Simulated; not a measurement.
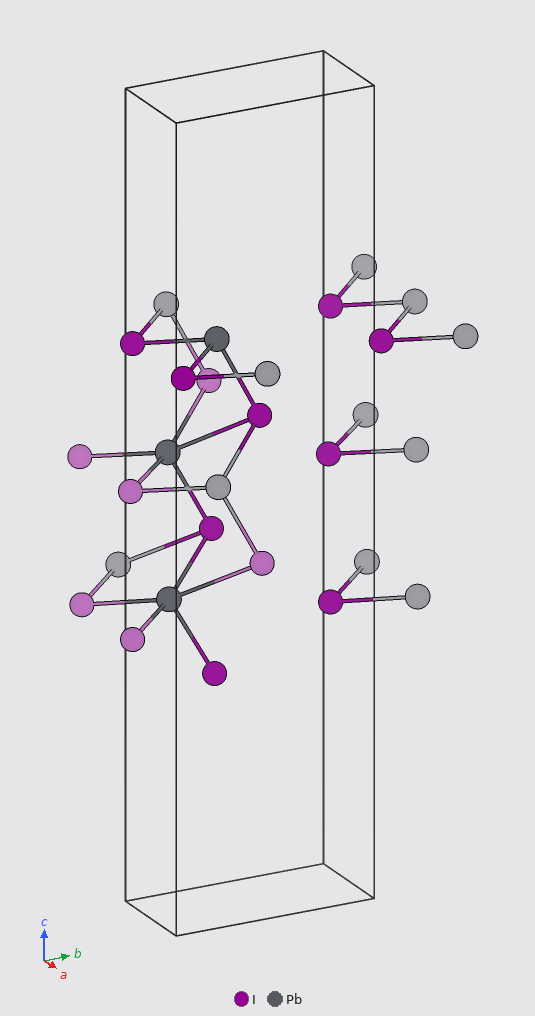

We look at a ball-and-stick model of the crystal slightly off an axis. Thin lines show the simulation cell, with boundary atoms drawn in all their periodic places. Atoms outside the box are added where they are bonded to one inside, in fainter colours.

- The stoichiometry is PbI2.
- It has 9 atoms to the cell (3 Pb, 6 I).
- Taking the drawn bonds, one finds coordination numbers of Pb 3 to 5 (mean 4.3) and I 1 to 3 (mean 2.2).

Origin of the cell: a structure as deposited in the Crystallography Open Database, from which, or from its relaxed cell, a slab was cut. The atoms were relaxed in a fixed cell with DFT PBEsol, scalar-relativistic, plane waves, PAW.

Cost: the PBEsol relaxation behind this (9 atoms in its input) needed 5.8 min of wall time on one thread (processor not recorded). The program was a development build.
